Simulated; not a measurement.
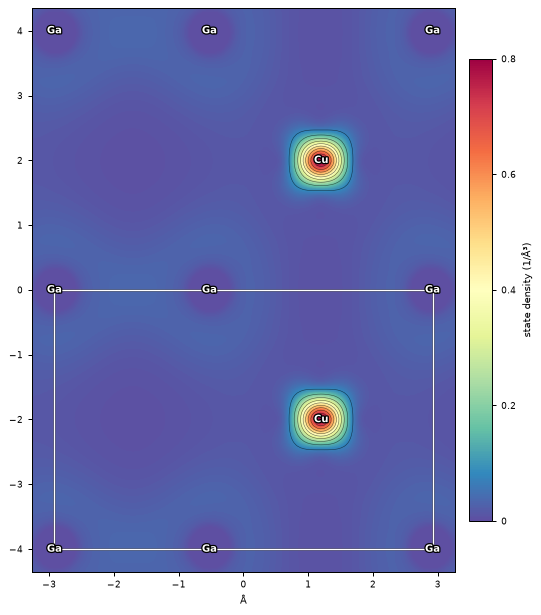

Figure 1: Ga₂Cu. Density of the Kohn–Sham states from −0.25 to +0.25 eV about the Fermi level (the states at the Fermi level), scaled to one electron a cell: a map on the (110) plane of the conventional cell.

Space group P4/mmm; not relaxed (largest force 1.0 eV/Å).

All numbers below come from DFT PBE, scalar-relativistic, plane waves, PAW.

Core electrons are frozen (PAW), so the fields are smoothed inside the atomic spheres.

Q: What is the character of these states?

A: Projected on a minimal set of atomic orbitals (Löwdin), they are Ga 4p (60 %), Ga 4s (20 %) and Cu 3d (15 %). In space (atomic cells sized by Bader volumes) the density divides as Ga about 70 % and Cu about 30 %.

Of two timed runs behind this (inputs of 3 atoms), the shorter needed 6.7 s of wall time and the longer 22 s, on one thread of Arm Neoverse V2. The hosts were shared, so the times are rough. The program was a development build.
